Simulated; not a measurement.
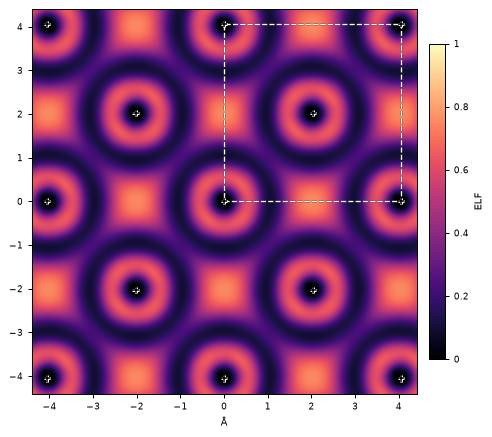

The ELF on a plane through atoms (crosses mark nuclei in the plane).

The calculation used DFT PBEsol, scalar-relativistic, plane waves, PAW.

Candidates:
A. Cu3Sn, a = 5.45 Å, b = 5.45 Å, c = 4.29 Å, α = 90.00°, β = 90.00°, γ = 120.00°. Space group P6₃/mmc; a cell that goes back to a database of computed crystals (as listed there, or changed since), not necessarily the ambient phase; computed without spin polarisation.
B. InGa3N4, a = 3.12 Å, b = 3.27 Å, c = 10.71 Å, α = 90.00°, β = 90.00°, γ = 115.64°. Space group P1; a structure from a database of computed crystals, not necessarily the ambient phase; changed on purpose from its base cell (strain -0.1000 x Voigt [0, 0, 0, 0, 0, 1], atoms carried along); not relaxed (largest force 1.4 eV/Å).
C. Ti, a = 4.06 Å, b = 4.06 Å, c = 4.06 Å, α = 90.00°, β = 90.00°, γ = 90.00°. Space group Fm-3m; computed without spin polarisation.

Which system is this?

Candidate C: Ti on the (010) plane of the conventional cell, which holds Ti. Ti–Ti (2.87 Å): the ELF is about 0.20 at the midpoint: no shared electron pair shows on this line.

Wall-clock times: PBEsol single point (2 runs), 14 to 22 s each on 1 to 2 threads; PBEsol cell relaxation (8 atoms), 71 s on 2 threads. They ran on various AMD EPYC, Arm Neoverse and Intel Xeon processors. Each time covers all that its run computed. The hosts were shared, and the program was a development build.
